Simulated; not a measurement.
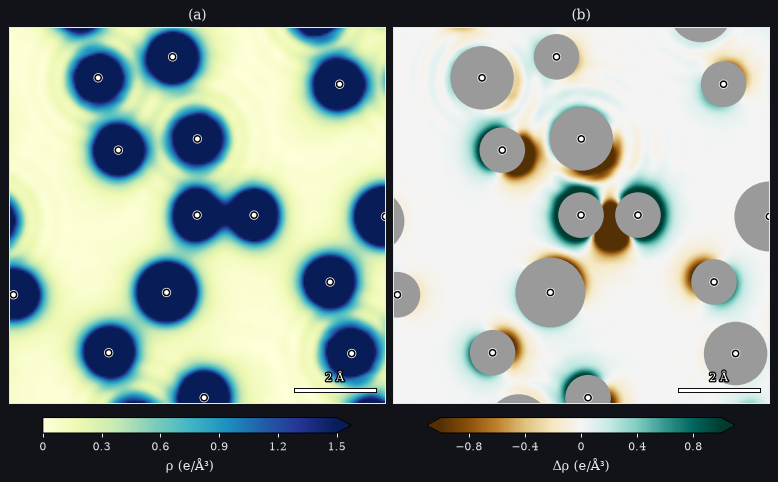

A point defect in ZnInGaO4, in a 42-site supercell (relaxed): (a) valence pseudo-density and (b) its difference from the perfect crystal, on a plane through the defect site (centre) and two of its neighbours; periodic copies of the defect may show near the edges. Circles mark nuclei; grey discs cover the cores in (b).

Host space group R3m; k mesh 2×2×1, Gaussian smearing of 0.05 eV; spin-polarised. The host cell comes from a database of computed structures, not from a measurement. Periodic copies of the defect are only 5.8 Å apart, so its states may overlap. The defect started at one place with small seeded moments; other sites and spin states weren't tried.

The calculation used an electronic-structure code, DFT PBE, scalar-relativistic, plane waves, PAW.

Q: Which defect is it: interstitial O, an oxygen vacancy or interstitial Li?

A: Interstitial O: the cell holds an extra atom off the host sites. Counted by group (filled d shells left out), the cell holds 6 valence electrons more than the perfect one, and no moment.

Time and hardware: 3 timed runs behind this (inputs of 42 to 43 atoms) took 17 s to 9.2 min of wall time each, on 4 threads of Arm Neoverse N1. The machines were shared, so the times are rough. The program was a development build.
